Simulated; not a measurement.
System: wurtzite InP, space group P6_3mc (No. 186), 4 atoms in the cell.

```
In P
1.0
     4.16811    0.00000    0.00000
    -2.08406    3.60969    0.00000
     0.00000    0.00000    6.83999
In P
2 2
Direct
  0.33333 0.66667 0.00020
  0.66667 0.33333 0.50020
  0.33333 0.66667 0.37480
  0.66667 0.33333 0.87480
```

Level of theory: PBEsol, all-electron LAPW, no spin polarisation, no spin-orbit coupling, 5×5×3 k mesh, Fermi-Dirac smearing of 0.05 eV.

What will the band structure look like? The path is Γ–M–K–Γ–A–L–H–A.

The bands leave a gap. The gap along this path is 0.55 eV and direct: both edges lie at Γ. Two bands meet at the valence-band top at Γ: it is doubly degenerate (spin aside). The next level lies only 0.11 eV lower. The top valence band spans 2.3 eV and the lowest conduction band 2.6 eV. The direct gaps are 4.80 eV at K, 2.74 eV at M and 3.87 eV at H.

Spin-orbit coupling is left out, which matters for In. LDA, GGA and most meta-GGA functionals understate gaps. The usual form of InP is zincblende.

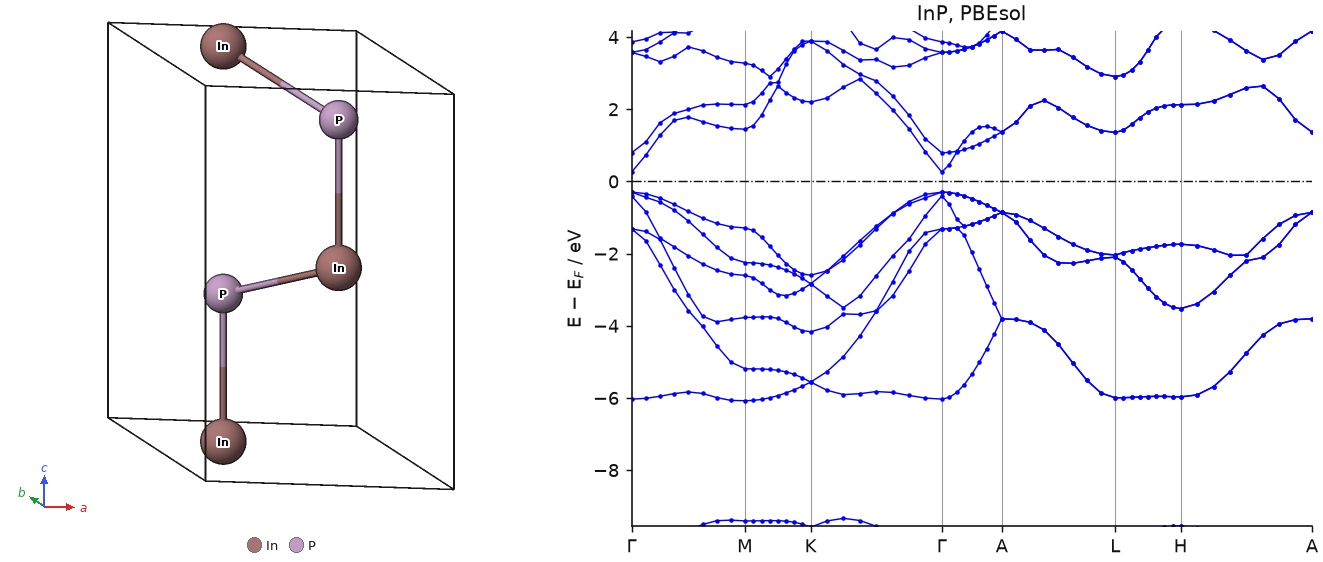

Band structure, beside the structure. Energies are counted from the Fermi level. The path runs straight from each named point to the next.

Time and hardware: the PBEsol band structure behind this (4 atoms in its input) needed 7.8 s on 2 threads of Intel Xeon 6975P-C (Granite Rapids), with a peak memory of 0.37 GiB. Command: `dft run input.yaml --threads 2 --pin off --max-ram 8192MiB --backend cpu --events-out ev --progress --plain --runs-dir out`. The host was shared, so the time is rough. The program was a development build.
